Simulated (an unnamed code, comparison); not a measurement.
System: BaY₂ZnO₅, space group Pnma (No. 62).

How it was computed, with the unnamed code: density functional and related methods for the ideal system with static nuclei, beside a published experiment.

The measurement: x-ray powder Rietveld refinement; solid-state synthesised powder.

Settings: LDA: 420 eV, k mesh 2×4×4, own relaxed cell; PBE: 420 eV, k mesh 2×4×4, own relaxed cell; PBE+D3(BJ): 420 eV, k mesh 2×4×4, own relaxed cell; PBEsol: 420 eV, k mesh 2×4×4, own relaxed cell; r2SCAN: 500 eV, k mesh 2×4×4, own relaxed cell.

What does the calculation give for the lattice constant c (Pnma, standard setting) by several levels of theory beside the measured value? The cases: LDA; PBE; PBE+D3(BJ); PBEsol; r2SCAN.

The measured value is 7.07018 ± 0.00007 Å. Nearest: r2SCAN. From nearest to farthest: r2SCAN 7.073 (under 0.05 % off); PBE+D3(BJ) 7.073 (under 0.05 % off); PBEsol 7.028 (−0.6 %); PBE 7.139 (+1.0 %); LDA 6.949 (−1.7 %) (values in Å). The measurement lies within the span of the levels: LDA falls short and PBE overshoots, the usual pattern of over- and underbinding.

| source | lattice constant (Å) |
| --- | --- |
| LDA | 6.949 |
| PBE | 7.139 |
| PBE+D3(BJ) | 7.073 |
| PBEsol | 7.028 |
| r2SCAN | 7.073 |
| measured | 7.070 |

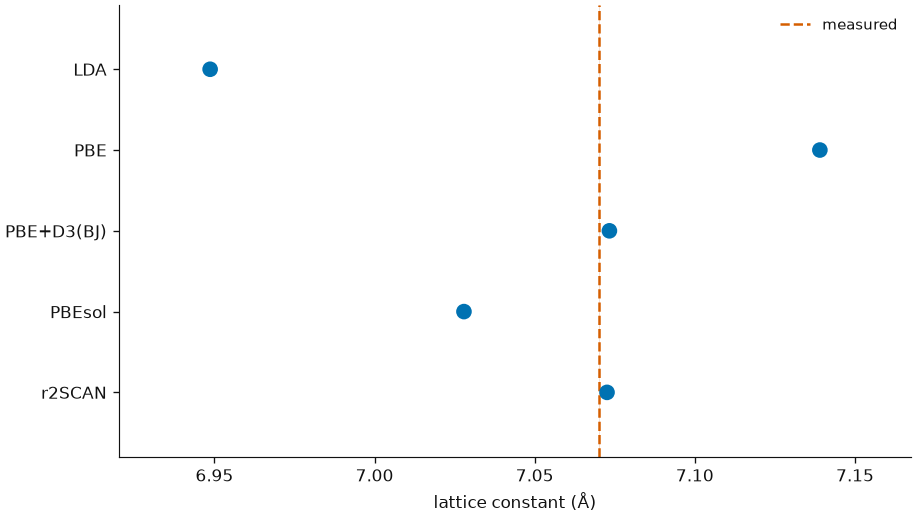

Caveats: about the measurement and the calculation: same quantity; the paper's a in Pbnm is c in Pnma, measured presumably at room temperature against static nuclei.

Notes kept with the whole set of runs made for this paper; some concern runs or levels that aren't shown here:
- Cells, moduli and phonons were computed without spin-orbit coupling.

Wall time of the runs with 36 atoms in the input, where recorded: PBE single point, 20 s; PBE cell relaxation, 4 min; PBE+D3(BJ) cell relaxation, 4 min; PBEsol cell relaxation, 4.1 min; LDA cell relaxation, 4.7 min; r2SCAN cell relaxation, 6.1 min. They ran on 8 threads of Arm Neoverse V2. The times give a sense of scale, and aren't a controlled comparison. The hosts were shared, so the times are rough. The unnamed code was a development build.
